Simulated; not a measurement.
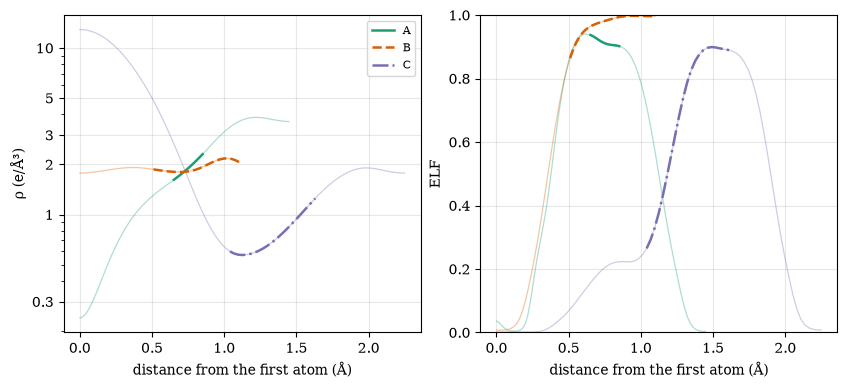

The picture shows: InB12H3CN12 (slab). Valence electron density and electron localisation function along straight lines between neighbouring atoms. Thin, pale parts lie inside the atomic spheres.

All numbers below come from DFT PBE+D3(BJ), scalar-relativistic, plane waves, PAW.

In a PAW calculation such maps are meaningful between the atoms, not at the nuclei.

Input file:

```
crystal:
  lattice:
    - [5.0128762177, 0.0, 0.0]
    - [-2.5064381088, 4.3412781505, 0.0]
    - [0.0, 0.0, 28.1765490528]
  atoms:
    - { symbol: B, position: [0.1666666667, 0.3333333333, 0.301669306] }
    - { symbol: B, position: [0.1666666667, 0.8333333333, 0.301669306] }
    - { symbol: B, position: [0.6666666667, 0.3333333333, 0.301669306] }
    - { symbol: B, position: [0.6666666667, 0.8333333333, 0.301669306] }
    - { symbol: "N", position: [0.3333333333, 0.1666666667, 0.301669306] }
    - { symbol: "N", position: [0.3333333333, 0.6666666667, 0.301669306] }
    - { symbol: "N", position: [0.8333333333, 0.1666666667, 0.301669306] }
    - { symbol: "N", position: [0.8333333333, 0.6666666667, 0.301669306] }
    - { symbol: B, position: [0.3333333333, 0.1666666667, 0.4190869685] }
    - { symbol: B, position: [0.3333333333, 0.6666666667, 0.4190869685] }
    - { symbol: B, position: [0.8333333333, 0.1666666667, 0.4190869685] }
    - { symbol: B, position: [0.8333333333, 0.6666666667, 0.4190869685] }
    - { symbol: "N", position: [0.1666666667, 0.3333333333, 0.4190869685] }
    - { symbol: "N", position: [0.1666666667, 0.8333333333, 0.4190869685] }
    - { symbol: "N", position: [0.6666666667, 0.3333333333, 0.4190869685] }
    - { symbol: "N", position: [0.6666666667, 0.8333333333, 0.4190869685] }
    - { symbol: B, position: [0.1666666667, 0.3333333333, 0.536504631] }
    - { symbol: B, position: [0.1666666667, 0.8333333333, 0.536504631] }
    - { symbol: B, position: [0.6666666667, 0.3333333333, 0.536504631] }
    - { symbol: B, position: [0.6666666667, 0.8333333333, 0.536504631] }
    - { symbol: "N", position: [0.3333333333, 0.1666666667, 0.536504631] }
    - { symbol: "N", position: [0.3333333333, 0.6666666667, 0.536504631] }
    - { symbol: "N", position: [0.8333333333, 0.1666666667, 0.536504631] }
    - { symbol: "N", position: [0.8333333333, 0.6666666667, 0.536504631] }
    - { symbol: In, position: [1.0, 1.0, 0.5982581125] }
    - { symbol: C, position: [1.0, 1.0, 0.676337227] }
    - { symbol: H, position: [0.8009202766, 1.0118536293, 0.6891031622] }
    - { symbol: H, position: [0.9881463707, 0.7890666473, 0.6891031622] }
    - { symbol: H, position: [1.2109333527, 1.1990797234, 0.6891031622] }
basis:
  ecutwfc: 420
kpoints:
  mp_grid: { grid: [6, 6, 1] }
hamiltonian:
  xc: pbe
  dispersion: d3bj
scf:
  occupations: { method: gaussian, width: 0.05 }
output:
  forces: true
  eigenvalues: true
  write_density: true
  write_potential: true
  elf: true
  volumetric_format: npy
relax:
  adjacent_minimum: "off"
  f_tol: 0.03
  max_steps: 70
  constraints: [{ sites: [0, 1, 2, 3, 4, 5, 6, 7] }]
efield:
  axis: 3
  dipole_correction: true
  ramp_width: 0.04
```

Launched as:

```sh
dft run input.yaml --threads 4 --pin off --max-ram 10240MiB --backend cpu --events-out ev --progress --plain --runs-dir out
```

The fields are those of the run's last geometry, not of the input's.

Question: Which curve belongs to which contact (B–N, C–H and In–C)? The first atom named is at distance zero.

Answer: Curve A: B–N (1.45 Å): the density is about 1.8 e/Å³ at the midpoint; the ELF peaks at about 0.95 between the atoms (a shared but strongly polarised pair). Curve B: C–H (1.10 Å): ρ is about 1.8 e/Å³ halfway; the ELF climbs to about 1 towards the hydrogen, as it does in any bond to H (a covalent bond by its length). Curve C: In–C (2.25 Å): ρ at the midpoint is about 0.57 e/Å³; the ELF peaks at about 0.90 in the valence shell of C, 0.8 Å from its nucleus, and is about 0.40 at the midpoint.

Cost: a run of the PBE+D3(BJ) relaxation behind this (29 atoms in its input) needed 4.4 min of wall time on 4 threads of Intel Xeon Platinum 8259CL (Skylake/Cascade Lake), with a peak memory of 1.6 GiB. The host was shared with other jobs. The program was a development build.
